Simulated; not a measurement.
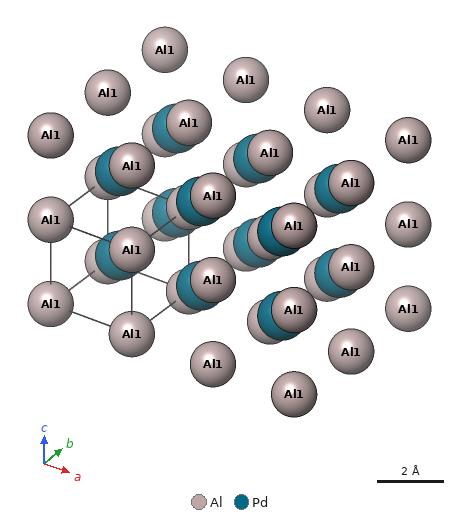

This is a symmetric starting cell of AlPd. A spheres-only model of the cell of the calculation, repeated 3 × 2 × 2 with one cell outlined, seen from a free direction.

Computed with an electronic-structure code, DFT PBEsol, scalar-relativistic, plane waves, PAW. Set-up: plane-wave cutoff 420 eV; k-point mesh 14 × 14 × 14; occupations gaussian; smearing width 0.1 eV; no spin polarisation.

Now this is done to it. All lengths are scaled by −0.5 % (volume −1.5 %), the atoms keeping their fractional coordinates. No relaxation follows. The starting cell wasn't computed here and needn't be at equilibrium, so pressure and forces aren't due to the change alone.

Input
```yaml
crystal:
  lattice:
    - [3.0348762843, 0.0, 0.0]
    - [0.0, 3.0348762843, 0.0]
    - [0.0, 0.0, 3.0348762843]
  atoms:
    - { symbol: Al, position: [0.0, 0.0, 0.0] }
    - { symbol: Pd, position: [0.5, 0.5, 0.5] }
basis:
  ecutwfc: 420
kpoints:
  mp_grid: { grid: [14, 14, 14] }
hamiltonian:
  xc: pbesol
scf:
  occupations: { method: gaussian, width: 0.1 }
output:
  forces: true
  stress: true
  eigenvalues: true
```

Question: What does the calculation give for the changed structure?

Answer: Some distances before and after: Al–Pd 2.642 → 2.628 Å. The space group stays Pm-3m (No. 221). The pressure is 1.3 GPa (not all of it need come from the change, since the unchanged cell can be under pressure at this level too). All forces vanish by symmetry.

The PBEsol single point behind this (2 atoms in its input) took 1.5 s of wall time on one thread (processor not recorded). The program was a development build.
